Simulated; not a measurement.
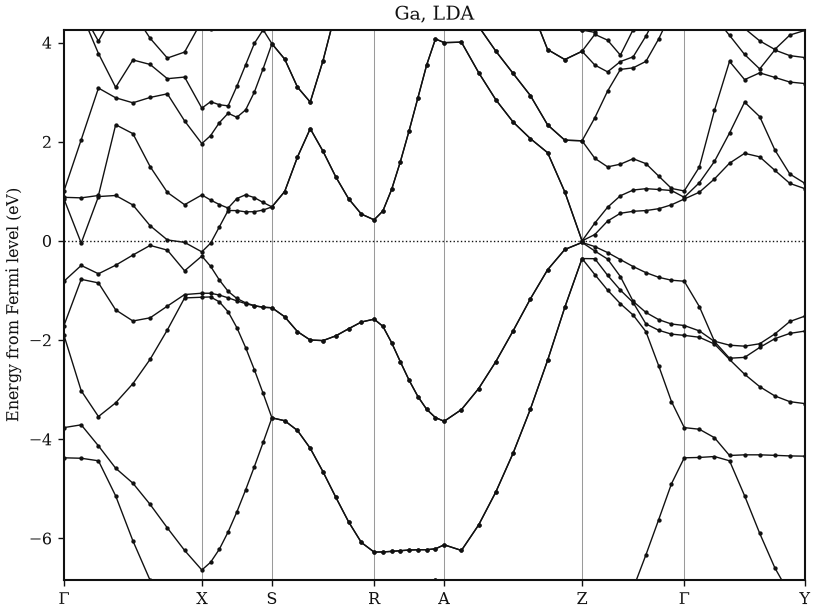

Band structure. Energies are counted from the Fermi level. The path runs straight from each named point to the next.

Calculation on Ga, space group Cmce (No. 64), 4 atoms in the primitive cell; a = 4.45 Å, b = 4.45 Å, c = 4.52 Å, α = 90.00°, β = 90.00°, γ = 118.89°.

Computed with an electronic-structure code: LDA, all-electron LAPW, no spin polarisation, no spin-orbit coupling, 7×7×6 k mesh, Fermi-Dirac smearing of 0.05 eV.

Q: Does this material conduct, going by its bands?

A: A metal: bands cross the Fermi level along this path.

Q: Which levels at R lie nearest to the Fermi level?

A: At R the nearest levels lie 1.58 eV below and 0.43 eV above the Fermi level.

The cell is at −4 GPa in this functional. Bands are joined in order of energy, so crossings between the computed points show as kinks or gaps. In reduced coordinates of the cell that was run, X is (0.337, 0.337, 0), S is (0, 0.5, 0), R is (0, 0.5, 0.5), A is (0.337, 0.337, 0.5), Z is (0, 0, 0.5) and Y is (−0.5, 0.5, 0).

The LDA band structure behind this (4 atoms in its input) took 39 s of wall time on 2 threads of Arm Neoverse V1, with a peak memory of 0.53 GiB. The host was shared with other jobs. The program was a development build.
